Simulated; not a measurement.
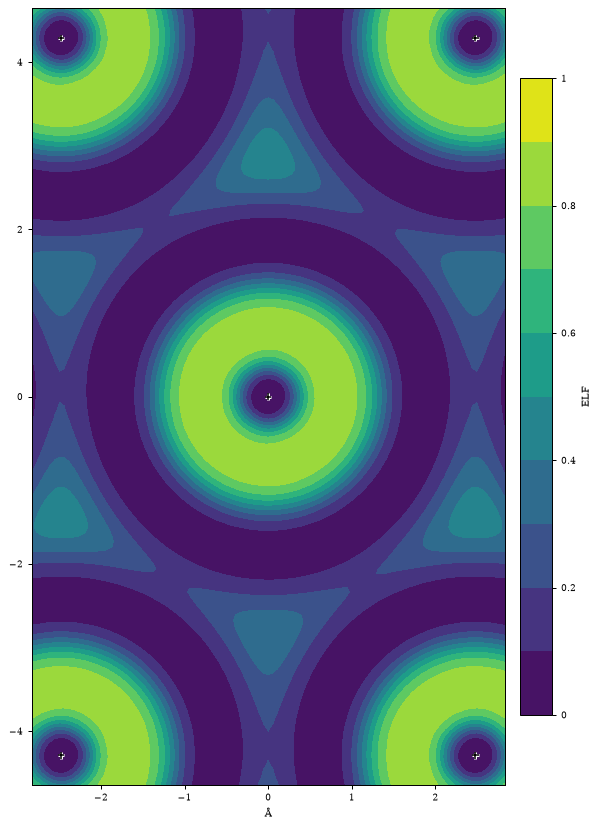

The ELF on a plane through atoms (crosses mark nuclei in the plane).

Level of theory: DFT PBE+D3(BJ), scalar-relativistic, plane waves, PAW.

Candidates:
A. Rb, a = 4.96 Å, b = 4.96 Å, c = 16.16 Å, α = 90.00°, β = 90.00°, γ = 120.00°. Space group P6₃/mmc; a structure from a database of computed crystals, not necessarily the ambient phase.
B. Zr$_{2}$Au, a = 3.27 Å, b = 3.27 Å, c = 11.56 Å, α = 90.00°, β = 90.00°, γ = 90.00°. Space group I4/mmm; computed without spin polarisation.

**Which system is this?**

Candidate A: Rb on the (001) plane of the conventional cell, which holds Rb. Rb–Rb (4.96 Å): the ELF is about 0.20 at the midpoint: no localised pair shows between them.

Cost: of two timed runs behind this (PBE+D3(BJ) cell relaxation), the shorter needed 1.7 min of wall time and the longer 3.6 min, on one thread of Arm Neoverse V2. Shared hosts; development build.
